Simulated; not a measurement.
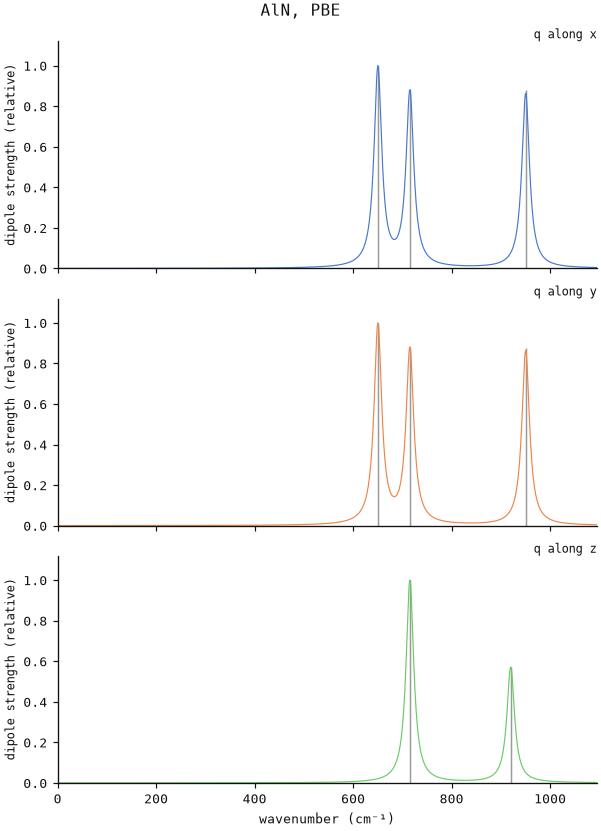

The figure shows the polar optical modes, transverse and longitudinal, for each direction of approach to the zone centre for AlN, space group P6_3mc (No. 186). Lines are broadened by Lorentzians of 19 cm⁻¹ full width; each panel is scaled to its strongest line.

The given structure:
```
CELL_PARAMETERS angstrom
3.06503 0.00000 0.00000
-1.53252 2.65440 0.00000
0.00000 0.00000 4.88853
ATOMIC_POSITIONS crystal
Al 0.33333 0.66667 0.00099
Al 0.66667 0.33333 0.50099
N 0.33333 0.66667 0.38401
N 0.66667 0.33333 0.88401
```

Method: optical phonons of an insulator on the approach to the zone centre along x, y and z with the field of polar modes, imaginary frequencies are negative; plane waves with PAW datasets. Level: PBE, no spin polarisation.

- wave cutoff: 420 eV
- k mesh: 12×12×6
- occupations: fixed
- pressure: 15 GPa

**Where do the polar lines stronger than 2 % of the strongest lie for each direction?**

Along x the polar lines lie at 650.3, 715.3, 950.4 cm⁻¹; along y the polar lines lie at 650.3, 715.3, 950.4 cm⁻¹; along z the polar lines lie at 715.3, 920.0 cm⁻¹.

The computed values:

```json
{"at": "x", "frequency (cm⁻¹)": "236.1", "degeneracy": "2", "dipole strength ((D/Å)²/amu)": "0"}
{"at": "x", "frequency (cm⁻¹)": "568.3", "degeneracy": "1", "dipole strength ((D/Å)²/amu)": "0"}
{"at": "x", "frequency (cm⁻¹)": "650.3", "degeneracy": "1", "dipole strength ((D/Å)²/amu)": "36.2"}
{"at": "x", "frequency (cm⁻¹)": "709.3", "degeneracy": "2", "dipole strength ((D/Å)²/amu)": "0"}
{"at": "x", "frequency (cm⁻¹)": "715.3", "degeneracy": "1", "dipole strength ((D/Å)²/amu)": "31.8"}
{"at": "x", "frequency (cm⁻¹)": "760.3", "degeneracy": "1", "dipole strength ((D/Å)²/amu)": "0"}
{"at": "x", "frequency (cm⁻¹)": "950.4", "degeneracy": "1", "dipole strength ((D/Å)²/amu)": "31.8"}
{"at": "y", "frequency (cm⁻¹)": "236.1", "degeneracy": "2", "dipole strength ((D/Å)²/amu)": "0"}
{"at": "y", "frequency (cm⁻¹)": "568.3", "degeneracy": "1", "dipole strength ((D/Å)²/amu)": "0"}
{"at": "y", "frequency (cm⁻¹)": "650.3", "degeneracy": "1", "dipole strength ((D/Å)²/amu)": "36.2"}
{"at": "y", "frequency (cm⁻¹)": "709.3", "degeneracy": "2", "dipole strength ((D/Å)²/amu)": "0"}
{"at": "y", "frequency (cm⁻¹)": "715.3", "degeneracy": "1", "dipole strength ((D/Å)²/amu)": "31.8"}
{"at": "y", "frequency (cm⁻¹)": "760.3", "degeneracy": "1", "dipole strength ((D/Å)²/amu)": "0"}
{"at": "y", "frequency (cm⁻¹)": "950.4", "degeneracy": "1", "dipole strength ((D/Å)²/amu)": "31.8"}
{"at": "z", "frequency (cm⁻¹)": "236.1", "degeneracy": "2", "dipole strength ((D/Å)²/amu)": "0"}
{"at": "z", "frequency (cm⁻¹)": "568.3", "degeneracy": "1", "dipole strength ((D/Å)²/amu)": "0"}
{"at": "z", "frequency (cm⁻¹)": "709.3", "degeneracy": "2", "dipole strength ((D/Å)²/amu)": "0"}
{"at": "z", "frequency (cm⁻¹)": "715.3", "degeneracy": "2", "dipole strength ((D/Å)²/amu)": "63.5"}
{"at": "z", "frequency (cm⁻¹)": "760.3", "degeneracy": "1", "dipole strength ((D/Å)²/amu)": "0"}
{"at": "z", "frequency (cm⁻¹)": "920.0", "degeneracy": "1", "dipole strength ((D/Å)²/amu)": "36.2"}
```

Run time: the PBE phonon run behind this took 2 min of wall time on one thread of Intel Xeon Platinum 8259CL (Skylake/Cascade Lake), with a peak memory of 0.81 GiB. The command was `dft run input.yaml --threads 1 --pin off --max-ram 3072MiB --backend cpu --events-out ev --progress --plain --runs-dir out`. The host was shared, and the program was a development build.
